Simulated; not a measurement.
# CaPd₅: a changed input and its effect

System: CaPd₅ (P6/mmm, 6 atoms in the cell).
Method of run A: DFT PBEsol, scalar-relativistic, plane waves, PAW, no spin polarisation.

The structure derives from an entry of the Crystallography Open Database. Text and figures count atoms from 1; the logs count them from 0 in places.

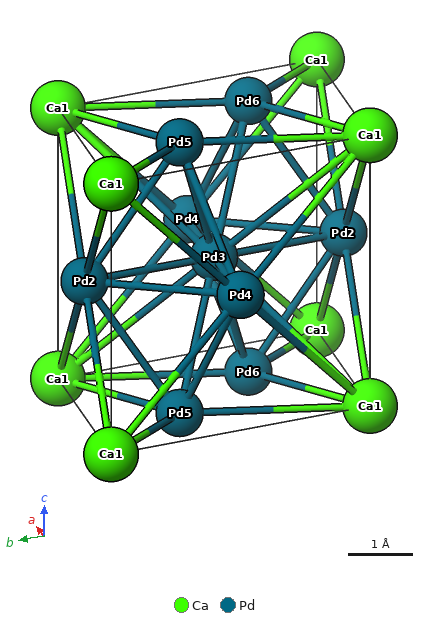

Fig. 1: The input geometry (ball-and-stick view of the cell of the calculation, seen at an oblique angle; atoms are numbered from 1 in the order of the input). An atom can appear more than once, as a periodic image.

**Input file, run A**
```yaml
crystal:
  lattice:
    - [5.259982343, 0.0, 0.0]
    - [-2.6299911715, 4.5552783325, 0.0]
    - [0.0, 0.0, 4.3810585914]
  atoms:
    - { symbol: Ca, position: [0.0, 0.0, 0.0] }
    - { symbol: Pd, position: [0.5, 0.0, 0.5] }
    - { symbol: Pd, position: [0.5, 0.5, 0.5] }
    - { symbol: Pd, position: [0.0, 0.5, 0.5] }
    - { symbol: Pd, position: [0.3333333333, 0.6666666667, 0.0] }
    - { symbol: Pd, position: [0.6666666667, 0.3333333333, 0.0] }
basis:
  ecutwfc: 420
kpoints:
  mp_grid: { grid: [12, 12, 8] }
hamiltonian:
  xc: pbesol
scf:
  occupations: { method: gaussian, width: 0.1 }
output:
  forces: true
  stress: true
  eigenvalues: true
```

Command:
```bash
dft run input.yaml --threads 1 --pin off --max-ram 2560MiB --backend cpu --events-out ev --progress --plain --runs-dir out
```

Hardware: 1 thread of Arm Neoverse V1, 24 GiB of memory available, shared host.

**Output, shortened to warnings, some set-up lines, iterations and results (run A)**
```
Basis set: ecut = 420 eV, 2049 PW (Γ), exchange–correlation on 72×72×60 points (8 copies of the dense FFT grid, shifted against one another)
Symmetry: 24 space group operations
k-points: 95 of 1152
Initial density: superposition of atomic densities (neutral atoms: chi_scale 0, normalization atom), corrected by the library's trained network
[...]
SCF iter   1: F=—  HF=-36329.044629 eV  |F-HF|=—  |Δ(HF+E_count)|=         —  Δρ=8.52e-3  dr2=6.77e-2  ethr=1.77e-3  ⟨swp⟩=7.4  Hψ=22834  notcnv=0  defer=51
SCF iter   2: F=—  HF=-36329.049888 eV  |F-HF|=—  |Δ(HF+E_count)|=   5.26e-3  Δρ=1.00e-2  dr2=9.01e-2  ethr=6.77e-5  ⟨swp⟩=2.0  Hψ=11716  notcnv=0  defer=254
SCF iter   3: F=—  HF=-36329.027202 eV  |F-HF|=—  |Δ(HF+E_count)|=   2.27e-2  Δρ=2.04e-3  dr2=5.45e-3  ethr=6.77e-5  ⟨swp⟩=2.1  Hψ=9798  notcnv=0  defer=254
SCF iter   4: F=—  HF=-36329.026101 eV  |F-HF|=—  |Δ(HF+E_count)|=   1.10e-3  Δρ=4.78e-4  dr2=3.50e-4  ethr=5.45e-6  ⟨swp⟩=2.3  Hψ=8235  notcnv=0  defer=254
SCF iter   5: F=—  HF=-36329.026051 eV  |F-HF|=—  |Δ(HF+E_count)|=   5.06e-5  Δρ=1.82e-4  dr2=4.93e-5  ethr=3.50e-7  ⟨swp⟩=2.4  Hψ=7925  notcnv=0  defer=254
SCF iter   6: F=—  HF=-36329.026038 eV  |F-HF|=—  |Δ(HF+E_count)|=   1.29e-5  Δρ=5.48e-5  dr2=4.29e-6  ethr=4.93e-8  ⟨swp⟩=2.0  Hψ=7009  notcnv=0  defer=254
SCF iter   7: F=—  HF=-36329.026037 eV  |F-HF|=—  |Δ(HF+E_count)|=   7.62e-7  Δρ=1.19e-5  dr2=1.70e-7  ethr=4.29e-9  ⟨swp⟩=2.1  Hψ=7736  notcnv=0  defer=254
SCF iter   8: F=-36329.026037 eV  HF=-36329.026037 eV  |F-HF|=7.42e-10  |Δ(HF+E_count)|=   2.64e-8  Δρ=1.90e-6  dr2=2.05e-9  ethr=1.00e-10  ⟨swp⟩=8.9  Hψ=20216  notcnv=0
SCF 1 converged in 8 iterations: F = -36329.026037 eV  dr2 = 2.05e-9
SCF converged after 8 iterations
Free energy (F): -36329.026037 eV
Harris-Foulkes:  -36329.026037 eV  (|F-HF|=7.42e-10)
Internal energy: -36328.997782 eV  (E = F + TS)
E sigma→0 (E₀):  -36329.011910 eV
Entropy (-TS):   -0.028255 eV (-4.709 meV/atom)
Fermi energy:    15.634270 eV
--- Per-component energies (eV) ---
  E_band       = -1116.318325
  E_kinetic    = 2851.356717
  E_local      = -12253.720680  (includes V_loc(G=0)·N_el)
  E_nonlocal   = 1159.009551
  E_hartree    = 5035.274208
  E_xc         = -975.848058
  E_vxc        = -1228.257120  (∫ρ·V_xc dr)
  E_paw        = -19261.764573  (= ΣΔE_a)
  E_vpaw       = -1715.257598  (= ΣTr[D̂ρ^β])
  E_aug_tail   = 0.001037  (compensation charges beyond the density's cutoff)
  E_ewald      = -12884.937398
  E_core_change = 1.631415  (= ΣΔE_core)
  E_smearing   = -0.028255  (= −TS)
  E_closure    = -0.000000  (closes the sum)
  Σ components = -36329.026037   (vs F -36329.026037, Δ=0.00e0)
--- Forces (eV/Å), atoms counted from 1 ---
  atom   1  Ca    -0.00000000    -0.00000000     0.00000000
  atom   2  Pd    -0.00000000     0.00000000     0.00000000
  atom   3  Pd     0.00000000    -0.00000000     0.00000000
  atom   4  Pd     0.00000000     0.00000000     0.00000000
  atom   5  Pd    -0.00000000    -0.00000000    -0.00000000
  atom   6  Pd     0.00000000     0.00000000     0.00000000
  max |Σ_I F_I| component: 4.31e-29 eV/Å
--- Stress (GPa, compression-positive) ---
       -0.004053      -0.000000       0.000000
        0.000000      -0.004053      -0.000000
        0.000000      -0.000000      -0.001099
  P = ⅓ Tr σ = -0.0031 GPa (-0.031 kbar)
```

The input of run B differs as follows (lines with − go, lines with + come):
```diff
-    - [5.259982343, 0.0, 0.0]
-    - [-2.6299911715, 4.5552783325, 0.0]
-    - [0.0, 0.0, 4.3810585914]
+    - [5.4966815485, 0.0, 0.0]
+    - [-2.7483407742, 4.7602658575, 0.0]
+    - [0.0, 0.0, 4.578206228]
```

Predict how the results change.

With the same functional and potentials, run B lies 114.4 meV per atom higher. The pressure goes from 0.00 to −12.94 GPa. The volume per atom goes from 17.50 to 19.97 Å³. The number of SCF iterations is the same. The plane waves at Γ go from 2049 to 2325.

**Output, shortened to warnings, some set-up lines, iterations and results (run B)**
```
Basis set: ecut = 420 eV, 2325 PW (Γ), exchange–correlation on 80×80×64 points (8 copies of the dense FFT grid, shifted against one another)
Symmetry: 24 space group operations
k-points: 95 of 1152
Initial density: superposition of atomic densities (neutral atoms: chi_scale 0, normalization atom), corrected by the library's trained network
[...]
SCF iter   1: F=—  HF=-36328.365690 eV  |F-HF|=—  |Δ(HF+E_count)|=         —  Δρ=9.51e-3  dr2=1.15e-1  ethr=1.77e-3  ⟨swp⟩=7.2  Hψ=22758  notcnv=0  defer=47
SCF iter   2: F=—  HF=-36328.373491 eV  |F-HF|=—  |Δ(HF+E_count)|=   7.80e-3  Δρ=1.15e-2  dr2=1.47e-1  ethr=1.15e-4  ⟨swp⟩=2.0  Hψ=11481  notcnv=0  defer=253
SCF iter   3: F=—  HF=-36328.340656 eV  |F-HF|=—  |Δ(HF+E_count)|=   3.28e-2  Δρ=2.10e-3  dr2=6.83e-3  ethr=1.15e-4  ⟨swp⟩=2.1  Hψ=8890  notcnv=0  defer=253
SCF iter   4: F=—  HF=-36328.339529 eV  |F-HF|=—  |Δ(HF+E_count)|=   1.13e-3  Δρ=6.28e-4  dr2=6.98e-4  ethr=6.83e-6  ⟨swp⟩=2.3  Hψ=7975  notcnv=0  defer=253
SCF iter   5: F=—  HF=-36328.339443 eV  |F-HF|=—  |Δ(HF+E_count)|=   8.56e-5  Δρ=2.70e-4  dr2=1.33e-4  ethr=6.98e-7  ⟨swp⟩=1.7  Hψ=5635  notcnv=0  defer=253
SCF iter   6: F=—  HF=-36328.339427 eV  |F-HF|=—  |Δ(HF+E_count)|=   1.61e-5  Δρ=6.91e-5  dr2=5.70e-6  ethr=1.33e-7  ⟨swp⟩=2.1  Hψ=7113  notcnv=0  defer=253
SCF iter   7: F=—  HF=-36328.339452 eV  |F-HF|=—  |Δ(HF+E_count)|=   2.49e-5  Δρ=1.08e-5  dr2=8.14e-8  ethr=1.00e-10  ⟨swp⟩=7.8  Hψ=25736  notcnv=0
SCF iter   8: F=-36328.339452 eV  HF=-36328.339452 eV  |F-HF|=4.37e-11  |Δ(HF+E_count)|=   1.06e-9  Δρ=2.18e-6  dr2=2.78e-9  ethr=8.14e-11  ⟨swp⟩=2.2  Hψ=18399  notcnv=0
SCF 1 converged in 8 iterations: F = -36328.339452 eV  dr2 = 2.78e-9
SCF converged after 8 iterations
Free energy (F): -36328.339452 eV
Harris-Foulkes:  -36328.339452 eV  (|F-HF|=4.37e-11)
Internal energy: -36328.304398 eV  (E = F + TS)
E sigma→0 (E₀):  -36328.321925 eV
Entropy (-TS):   -0.035055 eV (-5.842 meV/atom)
Fermi energy:    13.019366 eV
--- Per-component energies (eV) ---
  E_band       = -1340.862055
  E_kinetic    = 2836.524811
  E_local      = -13129.386406  (includes V_loc(G=0)·N_el)
  E_nonlocal   = 1161.023302
  E_hartree    = 5361.997466
  E_xc         = -968.166467
  E_vxc        = -1217.956692  (∫ρ·V_xc dr)
  E_paw        = -19261.845921  (= ΣΔE_a)
  E_vpaw       = -1715.063215  (= ΣTr[D̂ρ^β])
  E_aug_tail   = 0.001039  (compensation charges beyond the density's cutoff)
  E_ewald      = -12330.083635
  E_core_change = 1.631415  (= ΣΔE_core)
  E_smearing   = -0.035055  (= −TS)
  E_closure    = -0.000000  (closes the sum)
  Σ components = -36328.339452   (vs F -36328.339452, Δ=0.00e0)
--- Forces (eV/Å), atoms counted from 1 ---
  atom   1  Ca     0.00000000    -0.00000000     0.00000000
  atom   2  Pd     0.00000000    -0.00000000     0.00000000
  atom   3  Pd     0.00000000     0.00000000     0.00000000
  atom   4  Pd     0.00000000    -0.00000000     0.00000000
  atom   5  Pd     0.00000000    -0.00000000     0.00000000
  atom   6  Pd    -0.00000000     0.00000000     0.00000000
  max |Σ_I F_I| component: 4.63e-18 eV/Å
--- Stress (GPa, compression-positive) ---
      -12.345464       0.000000       0.000000
        0.000000     -12.345464       0.000000
        0.000000       0.000000     -14.119518
  P = ⅓ Tr σ = -12.9368 GPa (-129.368 kbar)
```

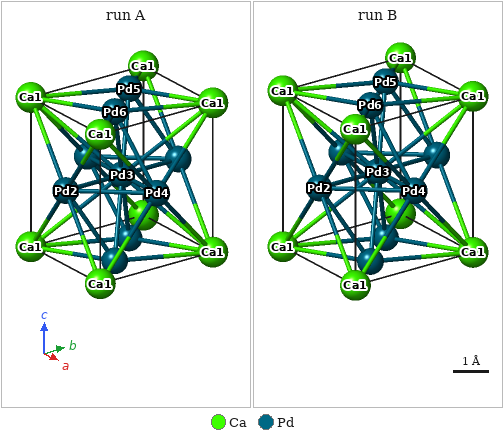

Fig. 2: The two input geometries at one scale (ball-and-stick view of the cell of the calculation, seen slightly off an axis). The atoms keep their places relative to the cell (all moves are under 0.005 Å). Cell: a = b 5.260 → 5.497 Å (+4.5 %), c 4.381 → 4.578 Å (+4.5 %). Volume +14.1 %. Among the contacts that change: Ca1–Pd2 3.423 → 3.577 Å, Ca1–Pd5 3.037 → 3.174 Å, Pd2–Pd5 2.665 → 2.785 Å, Pd2–Pd3 2.630 → 2.748 Å.

**The two runs side by side**

| quantity | run A | run B |
| --- | --- | --- |
| outcome | converged | converged |
| free energy per atom (eV) | −6054.8377 | −6054.7232 |
| energy per atom, smearing taken to zero (eV) | −6054.8353 | −6054.7203 |
| gap on the mesh (eV) | 0.00 | 0.00 |
| pressure (GPa) | 0.00 | −12.94 |
| volume per atom (Å³) | 17.50 | 19.97 |
| largest force (eV/Å) | 0.000 | 0.000 |
| SCF iterations | 8 | 8 |
| irreducible k-points | 95 | 95 |
| plane waves at Γ | 2049 | 2325 |
| wall time (shared host) | 31 s | 38 s |

For run B: The cell is under a tension of 12.9 GPa at this level, so it is not at its volume of zero pressure.
